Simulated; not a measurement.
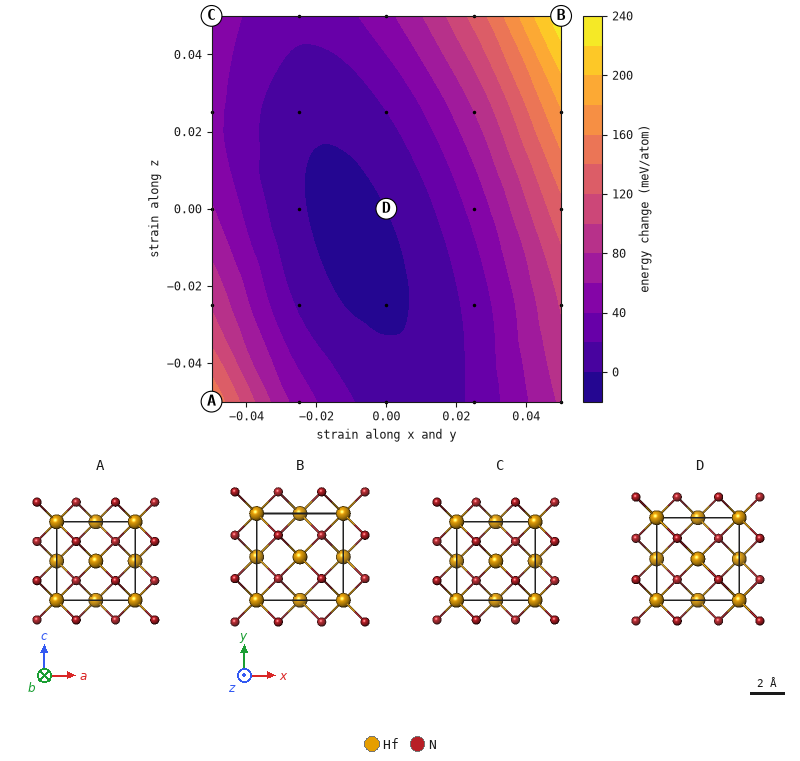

Solid HfN (F-43m): the cell is strained equally along x and y and separately along z, with the atoms kept at their fractional coordinates. x, y and z are the Cartesian axes of the input. The map is interpolated between the computed points (dots). The lettered frames are marked on it. A ball-and-stick model of the conventional cell (4 times the calculation's cell), seen along the b axis. Lengths and directions refer to the drawn axes.

Computed with an electronic-structure code, DFT PBEsol, scalar-relativistic, plane waves, PAW. Settings: plane-wave cutoff 420 eV; k-point mesh 16 × 16 × 16; occupations gaussian; smearing width 0.15 eV; no spin polarisation. Energies (free energies at the smearing named) are counted from the cell as listed in its source, which wasn't relaxed.

**Describe the energy landscape.**

In pairs of (strain along x and y; strain along z): the lowest computed point lies at (0.000, −0.025) (−3.2 meV/atom), the highest at (0.050, 0.050) (235.1 meV/atom). The valley is tilted: raising the in-plane strain is made harder by raising the strain along z. Over the ranges scanned the energy rises more along the first axis, the in-plane strain. The pressure runs from −24.7 GPa at (0.050, 0.050) to 33.5 GPa at (−0.050, −0.050). The frames lie at A (−0.050, −0.050): 156.6 meV/atom, B (0.050, 0.050): 235.1 meV/atom, C (−0.050, 0.050): 49.3 meV/atom, D (0.000, 0.000): 0.0 meV/atom.

Timing: 25 of the runs behind this (PBEsol single point; inputs of 2 atoms) took 5.9 to 28 s of wall time each (median 21 s), on one thread of Arm Neoverse V1 or Intel Xeon at 2.7 GHz. Launch command: `dft run input.yaml --threads 1 --pin off --max-ram 2560MiB --backend cpu --events-out ev --progress --plain --runs-dir out`. The hosts were shared with other jobs. The program was a development build.
